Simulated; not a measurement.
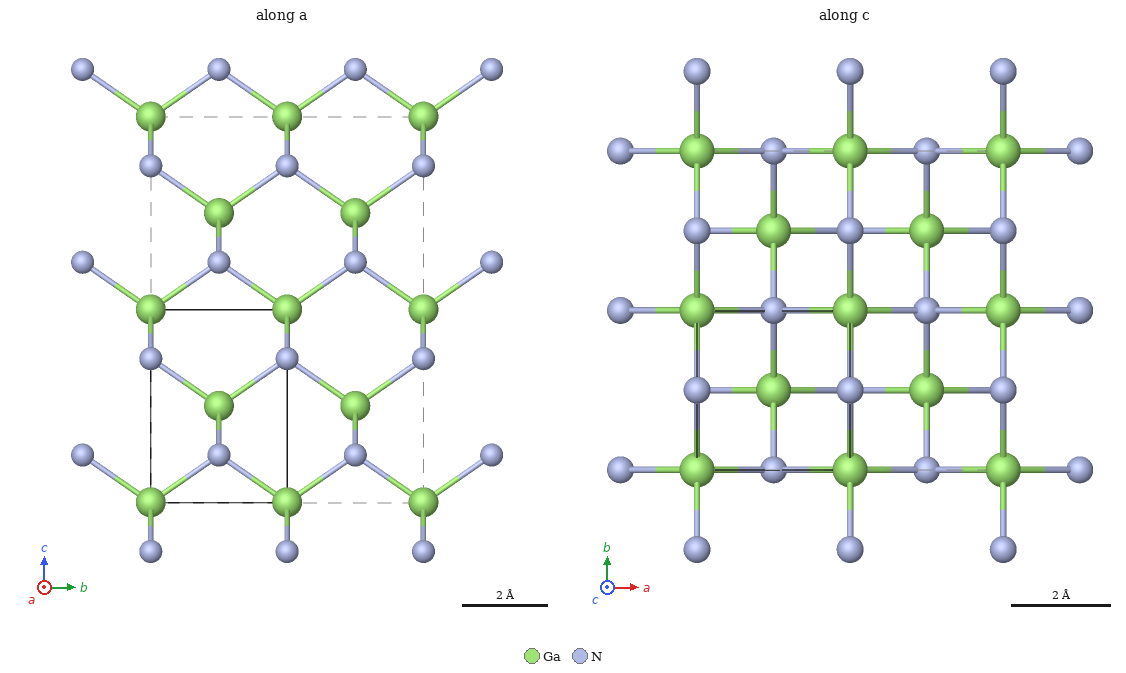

A ball-and-stick picture of a crystal structure, seen along the a axis and along the c axis. One conventional unit cell is drawn solid; the view covers 2×2×2 cells. A few atoms beyond the faces are included.

GaN, space group Imm2 (No. 44), a = 3.11 Å, b = 3.24 Å, c = 4.58 Å, α = 90.00°, β = 90.00°, γ = 90.00°.

The numbers come from DFT LDA, scalar-relativistic, plane waves, PAW, using a cutoff energy of 420 eV, k-points about 0.31 Å⁻¹ apart, Gaussian smearing of 0.02 eV, no spin polarisation.

What does the calculation say: metal or gapped?

Answer. A semiconductor at this level, with a gap of 1.50 eV, direct.

What is the pressure at this volume?

Answer. The computed pressure is -7.3 GPa (stretched: it would shrink). The stress isn't hydrostatic: its largest component is 11.5 GPa in size.

Its origin is a structure listed in the Materials Project. The cell was then strained or its atoms displaced on purpose. The program was used for an electronic-structure calculation on it.

At this level of theory the cell isn't at rest (stretched, at -7 GPa), so its distances can differ from those at equilibrium, the more so the softer the solid.

Run time: the LDA single point behind this (6 atoms in its input) took 22 s (wall time) on 8 threads of Intel Xeon at 2.7 GHz, with a peak memory of 1 GiB. Command: `dft run input.yaml --threads 8 --pin off --max-ram 20480MiB --backend cpu --events-out ev --progress --plain --runs-dir out`. The host was shared, and the program was a development build.
